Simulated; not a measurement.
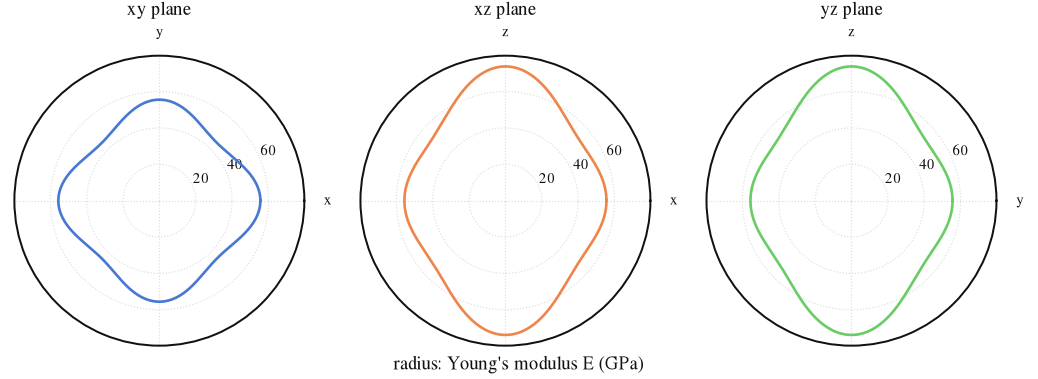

Plotted: Young's modulus as a function of direction in the xy, xz and yz planes.

Method: elastic stress-strain coefficients at zero temperature from small strains of the given cell, Voigt order xx yy zz yz xz xy, Cartesian axes of the cell vectors; plane waves with PAW datasets, Γ-centred k mesh. Level: LDA, no spin polarisation.

For which of these solids was it computed?
A. SiO₂, I-42d (No. 122), 14.7 Å³/atom, ions relaxed
B. InGaP₂, R3m (No. 160), 22.1 Å³/atom, ions clamped
C. Mo₂N, R-3m (No. 166), 11.6 Å³/atom, ions clamped

A, SiO₂: E along x, y, z: 55.6, 55.6, 73.8 GPa. The others give: Mo₂N, E along x, y, z: 359, 359, 389 GPa; InGaP₂, E along x, y, z: 133, 133, 187 GPa.

For InGaP₂, limits of the calculation: a crossing between the sampled k points may be missed.

For Mo₂N, limits of the calculation: metal sensitive to the k mesh; no spin polarisation, a magnetic state may lie lower.

Timing: 3 timed runs behind this (LDA elastic-constant; inputs of 3 to 6 atoms) needed 5.1 to 11 min of wall time each, on 1 to 2 threads of various AMD EPYC, Arm Neoverse and Intel Xeon processors. The hosts were shared, and the program was a development build.
